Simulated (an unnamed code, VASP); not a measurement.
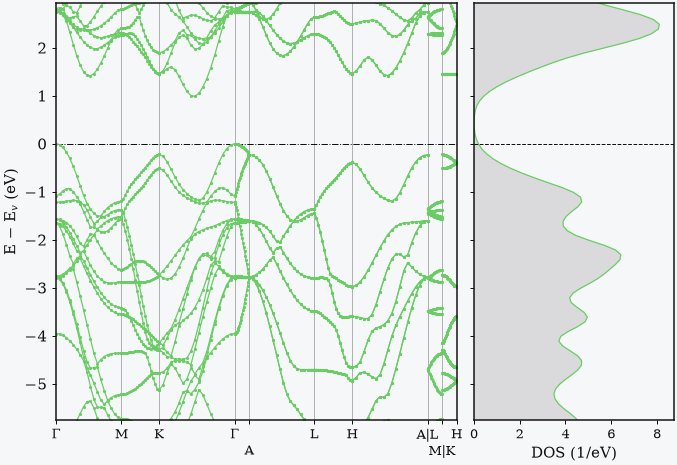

Band structure and density of states. Energies are counted from the top of the valence band. The DOS curve is built from the levels of the k mesh with Gaussians 0.55 eV wide, which also blur the band edges; ripples of that width can come from the mesh.

Which system does the plot belong to?
A. corundum-type Al$_{2}$O$_{3}$, space group R-3c (No. 167), 10 atoms in the primitive cell (a = 4.760 Å, c = 12.996 Å (hexagonal axes)); PBE
B. AlB2-type ZrB$_{2}$, space group P6/mmm, 3 atoms in the cell (a = 3.175 Å, c = 3.546 Å (hexagonal axes)); PBE
C. zincblende InP, space group F-43m (No. 216), 2 atoms in the primitive cell (cubic a = 5.958 Å); PBE
D. WSe$_{2}$, space group P6_3/mmc (No. 194), 6 atoms in the cell (a = 3.280 Å, c = 12.793 Å (hexagonal axes)); r2SCAN

Answer. D. The material is gapped. The gap along this path is 0.99 eV and indirect, from the valence-band top at Γ to the conduction-band bottom between K and Γ; the smallest direct gap is 1.68 eV, at K. The top valence level at Γ is a single band, not degenerate (spin aside). The top valence band spans 1.6 eV and the lowest conduction band 1.8 eV. A hexagonal (primitive) lattice: the path Γ–M–K–Γ–A–L–H–A|L–M|K–H runs through the special points of its Brillouin zone.

VASP 6.6.1; r2SCAN, VASP PAW PBE potentials, release 64 (W_sv, Se), no spin polarisation, no spin-orbit coupling, 12×12×4 k mesh, 450 eV cutoff, Gaussian smearing of 0.02 eV.

The PAW data sets were made with another functional. Spin-orbit coupling is left out, which matters for W and Se. LDA, GGA and most meta-GGA functionals understate gaps. The cell was derived from a database entry in an earlier step, so it needn't be the measured one.

The hosts were shared, and one program was a development build of the unnamed code.
